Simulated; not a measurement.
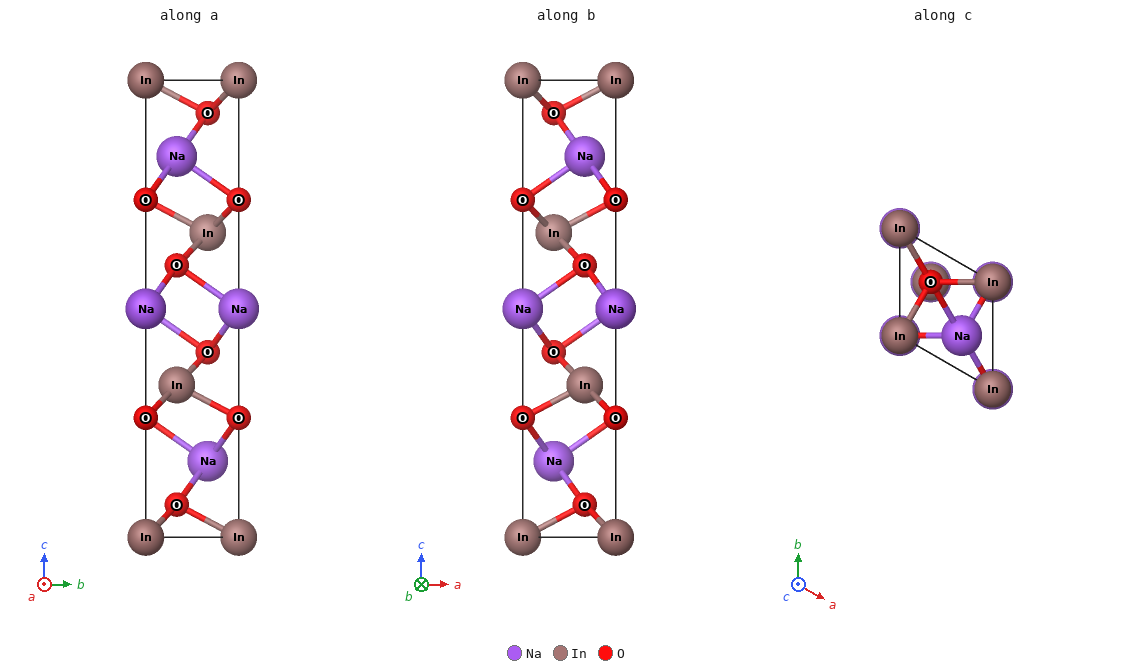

The figure gives a ball-and-stick picture of the atoms, viewed along the a axis, along the b axis and along the c axis. Lines trace the edges of the conventional unit cell.

Pairs joined by sticks: In–O up to 2.70 Å, Na–O up to 3.02 Å (cut-off distances).

The composition is NaInO2.

Question: Identify the structure type.

Answer: Α-NaFeO₂ type.

Question: Does the bonding give isolated units, chains, sheets or a framework?

Answer: With all bonds counted the structure is a three-dimensional framework. Leaving out the bonds to Na, what remains is InO2 layers parallel to (001).

It derives from a structure listed in the Materials Project. The cell was then strained or its atoms displaced on purpose. The program was used for an electronic-structure calculation on it.

Run time: the PBE single point behind this (4 atoms in its input) took 16 s of wall time on one thread (processor not recorded). The program was a development build.
